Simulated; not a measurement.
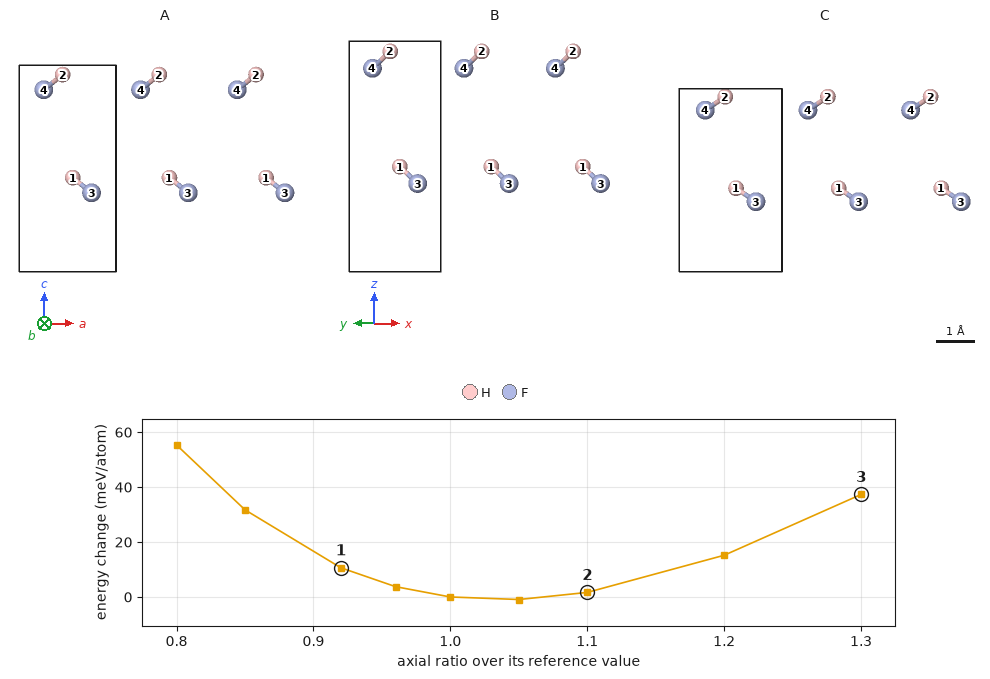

A scan of crystalline HF (Cmc2_1): the ratio of the cell's length along z to its lengths across, counted as 1 for the reference, is changed at fixed volume (a c/a path), with the atoms kept at their fractional coordinates. x, y and z are the Cartesian axes of the input. The frames are shuffled; the numbered points of the plot belong to them. The picture is a ball-and-stick view of the cell of the calculation, repeated 3 × 3 × 1 with one cell outlined, seen along the b axis.

Level of theory: DFT PBEsol, scalar-relativistic, plane waves, PAW. Set-up: plane-wave cutoff 420 eV; k-point mesh 10 × 10 × 6; occupations gaussian; smearing width 0.05 eV; no spin polarisation. Energies (free energies at the smearing named) are counted from the cell as listed in its source, which wasn't relaxed.

> Which frame belongs to which numbered point?

Point 1 is frame C (the relative ratio 0.92, 10.6 meV/atom); 2 is frame A (the relative ratio 1.10, 1.7 meV/atom); 3 is frame B (the relative ratio 1.30, 37.3 meV/atom). Of the computed points the lowest is at the relative ratio 1.05, −0.9 meV/atom. The unrelaxed reference is under a pressure of −1.0 GPa. The distortion keeps the space group Cmc2_1. At the relative ratio 1.30 the cell of the drawing goes a 2.787 → 2.553 Å, b 2.787 → 2.553 Å, c 5.181 → 6.171 Å.

Run times: 9 of the runs behind this (PBEsol single point; inputs of 4 atoms) took 3.6 to 4.3 s of wall time each (median 3.8 s), on one thread (processor not recorded). The program was a development build.
